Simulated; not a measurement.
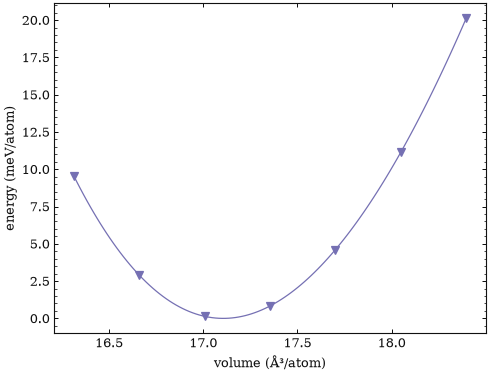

Plotted: energy against volume.

Calculation: all-electron LAPW DFT, no spin polarisation; energies at scaled volumes of the given cell, shape and fractions fixed, counted from the fit's minimum, third-order Birch-Murnaghan fit. Level: PBEsol.

For which of these solids was it computed?
A. TiRh, P4/mmm (No. 123)
B. Li₃Sb, Fm-3m (No. 225)
C. PbF₂, Fm-3m (No. 225)

C, PbF₂: energy from 0.14 meV/atom to 20.11 meV/atom, V0 17.11 Å³/atom, B0 76.1 GPa. The others give: Li₃Sb, energy from 0.07 meV/atom to 12.30 meV/atom, V0 17.06 Å³/atom, B0 33.8 GPa; TiRh, energy from 0.36 meV/atom to 75.69 meV/atom, V0 14.45 Å³/atom, B0 209 GPa.

For PbF₂, limits of the calculation: spin-orbit coupling left out, heavy elements.

For TiRh, limits of the calculation: the atomic fractions, and in a volume scan the shape, are frozen while scaling, which makes layered, chain and framework solids too stiff.

Timing: 3 timed runs behind this (PBEsol equation of state; inputs of 2 to 4 atoms) needed 8.9 s to 2.1 min of wall time each, on 1 to 2 threads of various Intel Xeon processors. The hosts were shared with other jobs. The program was a development build.
